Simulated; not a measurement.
# CsHgF3: testing the settings of Wannier runs

Aim: run 2 Wannier inputs for CsHgF3 as typed, and read from each log whether it ends well.

Method: plane waves, PAW; the settings change from run to run, as each input shows.

2 further runs of the same task are left out: 2 that didn't finish.

### 1 The structure to begin with

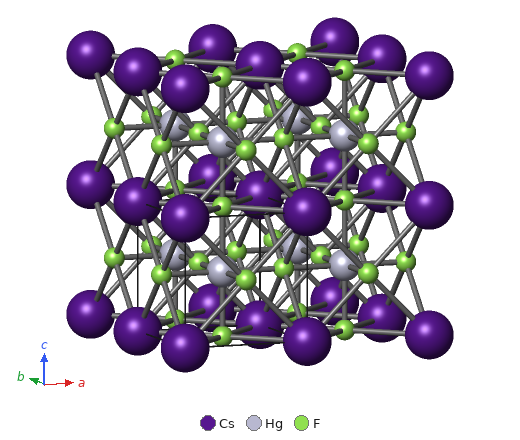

Start, viewed slightly off an axis; caesium purple, mercury light grey, fluorine green. 2×2×2 cells are drawn. Atoms on the faces are drawn again on the opposite ones.

Coordinates:

```cif
data_structure
_symmetry_space_group_name_H-M 'P 1'
_symmetry_Int_Tables_number 1
_cell_length_a 4.5854
_cell_length_b 4.5854
_cell_length_c 4.5854
_cell_angle_alpha 90.000
_cell_angle_beta 90.000
_cell_angle_gamma 90.000
_cell_volume 96.41
loop_
_atom_site_label
_atom_site_type_symbol
_atom_site_fract_x
_atom_site_fract_y
_atom_site_fract_z
_atom_site_occupancy
Cs1 Cs 0.00000 0.00000 0.00000 1
Hg1 Hg 0.50000 0.50000 0.50000 1
F1 F 0.00000 0.50000 0.50000 1
F2 F 0.50000 0.00000 0.50000 1
F3 F 0.50000 0.50000 0.00000 1
```

The cell was relaxed beforehand with r2SCAN; those runs aren't shown. No run includes spin-orbit coupling, which matters for Cs, Hg.

### 2 Try 1

File input.yaml:

```yaml
crystal:
  lattice:
    - [4.585370176, 0.0, 0.0]
    - [0.0, 4.585370176, 0.0]
    - [0.0, 0.0, 4.585370176]
  atoms:
    - { symbol: Cs, position: [0.0, 0.0, 0.0] }
    - { symbol: Hg, position: [0.5, 0.5, 0.5] }
    - { symbol: F, position: [0.0, 0.5, 0.5] }
    - { symbol: F, position: [0.5, 0.0, 0.5] }
    - { symbol: F, position: [0.5, 0.5, 0.0] }
kpoints:
  mp_grid: { grid: [4, 4, 4] }
  band_path:
    path:
      - [[0.0, 0.0, 0.0], [-6.363364760364e-53, 0.5, 3.500135340717e-36], [0.5, 0.5, -1.916324099043e-34], [0.0, 0.0, 0.0], [0.5, 0.5, 0.5], [-6.363364760364e-53, 0.5, 3.500135340717e-36]]
      - [[0.5, 0.5, 0.5], [0.5, 0.5, -1.916324099043e-34]]
    npoints: 10
hamiltonian:
  xc: r2scan
scf:
  occupations: { method: fixed }
  n_extra_bands: 14
output:
  forces: false
  stress: false
  eigenvalues: true
  wannier:
    kmesh: [4, 4, 4]
    projections: [{ species: Hg, l: d, shell: 5 }, { species: F, l: p, shell: 2 }]
    minimise: true
    write_hr: true
    conv_tol: 1.0e-08
    max_iter: 3000
    disentanglement: { window: [-4.85, 15.38], frozen_window: [1.15, 7.38] }
```

Launch:

```bash
dft run input.yaml --threads 2 --pin off --max-ram 20275MiB --backend cpu --events-out ev --progress --plain --runs-dir out
```

Log:

```text
scf.n_extra_bands = 14 over 25 filled bands (N_el = 50.0): the run solves 39 bands
Engine: dft, x86_64-unknown-linux-gnu
Pseudopotentials: kind: paw
Pseudopotential: Cs, paw, valence charge 9, recommended cutoff 500 eV (meta_gga), Cs.paw
Pseudopotential: Hg, paw, valence charge 20, recommended cutoff 500 eV (meta_gga), Hg.paw
Pseudopotential: F, paw, valence charge 7, recommended cutoff 500 eV (meta_gga), F.paw
Functional definition: r2SCAN
  parameter k0 = 0.174
  parameter k1 = 0.065
  parameter a1 = 4.9479
  exchange = r2scan_x(k0 = k0, k1 = k1, a1 = a1)
  correlation = r2scan_c
Crystal: 5 atoms, lattice volume = 96.410 Å³
Basis set: ecut = 500 eV, 2469 PW (Γ), exchange–correlation on 144×144×144 points (64 copies of the dense FFT grid, shifted against one another)
Bands: 39, of which v1, the nominal top of the filled ones, is band 25 counted from 1 (24 counted from 0)
Symmetry: 48 space group operations
Space group: Pm-3m (ITA 221), of the structure as read, at distance tolerance 4.6e-5 Å
k-points: 10 of 64
Non-local potential: Cs, projectors of the file, l = 0: 3, l = 1: 2, l = 2: 2, l = 3: 2
Non-local potential: Hg, projectors of the file, l = 0: 3, l = 1: 2, l = 2: 2, l = 3: 1
Non-local potential: F, projectors of the file, l = 0: 2, l = 1: 2, l = 2: 1
PAW form: soft (Blöchl's): semilocal exchange-correlation on the pseudo side does not see the compensation charge
PAW frozen core: Cs, regenerated for the run's functional (the file was generated under x = pbe(κ = 0.804, μ = 0.2195149727645171), c = pbe(β = 0.06672455060314922))
PAW frozen core: Hg, regenerated for the run's functional (the file was generated under x = pbe(κ = 0.804, μ = 0.2195149727645171), c = pbe(β = 0.06672455060314922))
PAW frozen core: F, regenerated for the run's functional (the file was generated under x = pbe(κ = 0.804, μ = 0.2195149727645171), c = pbe(β = 0.06672455060314922))
PAW one-centre angular grid: Cs, 302 points (default); XC on 160 Gauss nodes
PAW one-centre angular grid: Hg, 590 points (default); XC on 160 Gauss nodes
PAW one-centre angular grid: F, 302 points (default); XC on 160 Gauss nodes
Initial density: superposition of atomic densities (neutral atoms: chi_scale 0, normalization atom), corrected by the library's trained network
Initial wavefunctions: pseudopotential atomic-orbital guess
Functional: x = r2scan, c = r2scan; τ floored in thin density (d = 2e-4 eV/Å³)
SCF iter   1: F=—  HF=-21945.278485 eV  |F-HF|=—  |Δ(HF+E_count)|=         —  Δρ=1.01e-2  dr2=7.89e-2  dr2_τ=1.33e-1  ethr=1.77e-3  ⟨swp⟩=4.8  Hψ=1376  notcnv=0  defer=112
preconditioner: auto → Resta (q_TF=auto, 2.445 Å⁻¹)  ε∞=2.7  [insulator: Δε(μ)=1.339 eV  Ē_g=18.659 eV  n_scr=26 (ndim 8)  ℏωp=24.5 eV  f_vac=0.068  ε∞_Penn≈2.7]
SCF iter   2: F=—  HF=-21945.327866 eV  |F-HF|=—  |Δ(HF+E_count)|=   4.94e-2  Δρ=4.63e-3  dr2=8.16e-3  dr2_τ=2.56e-3  ethr=1.58e-4  ⟨swp⟩=2.0  Hψ=709  notcnv=0  defer=113
SCF iter   3: F=—  HF=-21945.327193 eV  |F-HF|=—  |Δ(HF+E_count)|=   6.72e-4  Δρ=1.83e-3  dr2=1.99e-3  dr2_τ=3.28e-4  ethr=1.63e-5  ⟨swp⟩=3.1  Hψ=546  notcnv=0  defer=117
SCF iter   4: F=—  HF=-21945.326851 eV  |F-HF|=—  |Δ(HF+E_count)|=   3.42e-4  Δρ=3.52e-4  dr2=5.09e-5  dr2_τ=1.72e-5  ethr=3.99e-6  ⟨swp⟩=2.0  Hψ=504  notcnv=0  defer=115
SCF iter   5: F=—  HF=-21945.326872 eV  |F-HF|=—  |Δ(HF+E_count)|=   2.11e-5  Δρ=7.50e-5  dr2=3.12e-6  dr2_τ=7.04e-7  ethr=1.02e-7  ⟨swp⟩=2.4  Hψ=531  notcnv=0  defer=100
SCF iter   6: F=-21945.326876 eV  HF=-21945.326876 eV  |F-HF|=8.53e-8  |Δ(HF+E_count)|=   3.64e-6  Δρ=9.74e-6  dr2=5.45e-8  dr2_τ=1.05e-8  ethr=2.00e-10  ⟨swp⟩=11.4  Hψ=2504  notcnv=0
SCF 1 converged in 6 iterations: F = -21945.326876 eV  dr2 = 5.45e-8
NSCF: frozen V_eff on 62 k-points
NSCF: frozen V_eff on 13 k-points
the Wannier pass solved 13 of the 64 points of its mesh, and has the states at the others by symmetry: states obtained by the crystal's operations at points that were solved too leave a residual of 3.80e-13 eV (read by the count's bands and the next), within 4.17e-6 eV
SCF converged after 6 iterations
Free energy (F): -21945.326876 eV
Harris-Foulkes:  -21945.326876 eV  (|F-HF|=8.53e-8)
Internal energy: -21945.326876 eV  (E = F + TS)
E sigma→0 (E₀):  -21945.326876 eV
Fermi energy:    5.154632 eV
--- Per-component energies (eV) ---
  E_band       = -650.448182
  E_kinetic    = 1367.460044
  E_local      = -5796.436501  (includes V_loc(G=0)·N_el)
  E_nonlocal   = 327.203790
  E_hartree    = 2429.699877
  E_xc         = -606.928773
  E_vxc        = -772.999611  (∫ρ·V_xc dr)
  E_paw        = -15673.881737  (= ΣΔE_a)
  E_vpaw       = -686.693406  (= ΣTr[D̂ρ^β])
  E_aug_tail   = 0.003637  (compensation charges beyond the density's cutoff)
  E_vtau       = 51.614417  (kinetic-family band-sum trace: ∫τ·v_τ [+ j·A + Jᵃ·Aᵃ] dr)
  E_ewald      = -3992.253990
  E_core_change = -0.193223  (= ΣΔE_core)
  E_smearing   = -0.000000  (= −TS)
  E_closure    = -0.000000  (closes the sum)
  Σ components = -21945.326876   (vs F -21945.326876, Δ=0.00e0)
--- Band table (eV; the first three rows and the last of 10) ---
  k-point 0: bands = ["-109.2891", "-57.2348", "-57.2348", "-57.2348", "-17.4759", "-17.2221", "-17.2221", "-14.3981", "-1.0442", "-1.0442", "-1.0442", "0.6757", "0.6757", "0.6757", "1.1851", "1.1851", "1.5113", "1.5113", "1.5113", "2.6707", "2.6707", "2.6707", "2.9358", "2.9358", "2.9358", "6.3808", "12.2646", "12.2646", "13.8484", "15.1093", "15.1093", "15.1093", "16.8863", "16.8863", "16.8863", "20.8902", "20.8902", "20.8902", "21.1132"]
  k-point 1: bands = ["-109.2891", "-57.2349", "-57.2348", "-57.2348", "-17.4280", "-17.2258", "-17.2213", "-14.4090", "-1.1076", "-1.0051", "-1.0051", "-0.2781", "0.5803", "0.5803", "0.6781", "1.1862", "1.4758", "1.4758", "2.4404", "2.6118", "2.7026", "2.7026", "2.9485", "3.0088", "3.0088", "7.4819", "12.6103", "12.6329", "14.1957", "14.6266", "14.6266", "15.1632", "17.3445", "17.9192", "17.9192", "20.2666", "20.4454", "21.0765", "21.0765"]
  k-point 2: bands = ["-109.2891", "-57.2350", "-57.2348", "-57.2348", "-17.3709", "-17.2383", "-17.2205", "-14.4200", "-1.2766", "-0.9685", "-0.9685", "-0.8367", "0.5183", "0.5183", "0.6806", "1.1874", "1.4172", "1.4172", "2.3137", "2.5545", "2.6539", "2.6539", "3.1571", "3.1571", "3.2529", "8.8655", "12.1241", "12.9973", "14.3242", "14.3242", "15.2215", "16.5737", "16.7795", "19.5017", "19.5017", "19.6306", "19.7567", "19.7567", "19.9527"]
  k-point 9: bands = ["-109.2891", "-57.2350", "-57.2350", "-57.2350", "-17.2216", "-17.2216", "-17.2216", "-14.3963", "-1.5792", "-1.5792", "-1.5792", "-1.1446", "-1.1446", "-0.7078", "0.4803", "0.4803", "0.4803", "3.0196", "3.0196", "3.0196", "3.3534", "3.3534", "3.3534", "5.1546", "5.1546", "11.2493", "11.9066", "11.9066", "11.9066", "16.7361", "16.7361", "17.5658", "17.7214", "17.7214", "17.7214", "18.7688", "18.7688", "18.7688", "21.5031"]
Error: a combination of the trial orbitals is all but absent from the optimal subspace at ik = 0: its weight there is 3.1e-15 of the largest combination's or less, which the computation cannot tell from zero, so that the projections give no starting gauge (the trial orbitals are those of output.wannier.projections, and ik = 0 is k-point 1 of the .win and .amn files); move output.wannier.disentanglement.frozen_window, whose bands are always kept in the subspace
```

Wall time 7.5 s (2 threads of AMD EPYC 7R13 (Zen 3), shared host); peak memory 0.75 GiB.

Diagnosis: It ended in an error. Some combination of the trial orbitals has almost no weight, at one k point, in the states chosen from the window. Fix: choose trial orbitals that match the bands, or move the windows as the message advises.

### 3 Try 2

input.yaml, as its differences from that of step 2:

```diff
@@ -19,3 +19,3 @@
 hamiltonian:
-  xc: r2scan
+  xc: pbe
 scf:
@@ -33,3 +33,3 @@
     conv_tol: 1.0e-08
-    max_iter: 3000
-    disentanglement: { window: [-4.85, 15.38], frozen_window: [1.15, 7.38] }
+    max_iter: 1000
+    disentanglement: { window: [-2.42, 10.25], frozen_window: [-6.42, 14.25] }
```

Launch:

```bash
dft run input.yaml --threads 2 --pin off --max-ram 20275MiB --backend cpu --events-out ev --progress --plain --runs-dir out
```

Log:

```text
Error: invalid value for `output.wannier.disentanglement.frozen_window`: [-6.42, 14.25] eV must nest inside the outer window [-2.42, 10.25] eV
```

Run time: 0.06 s. Hardware: 2 threads of AMD EPYC 7R13 (Zen 3), shared host; peak memory 0.17 GiB.

**Diagnosis.** Refused before any calculation. The frozen window reaches beyond the outer window. Fix: keep the frozen window inside the outer one.

### 4 How the runs ended

```tsv
try	settings	ended	fault	time
1	r2SCAN, 14 functions, 4×4×4, window -4.85 to 15.38 eV, frozen 1.15 to 7.38 eV	stopped by an error	some combination of the trial orbitals has almost no weight, at one k point, in the states chosen from the window	7.5 s
2	PBE, 14 functions, 4×4×4, window -2.42 to 10.25 eV, frozen -6.42 to 14.25 eV	refused	the frozen window reaches beyond the outer window	0.06 s
```

**Reading.** 1 stopped by an error, 1 refused. No run passed without a fault or warning, so no result is quoted.
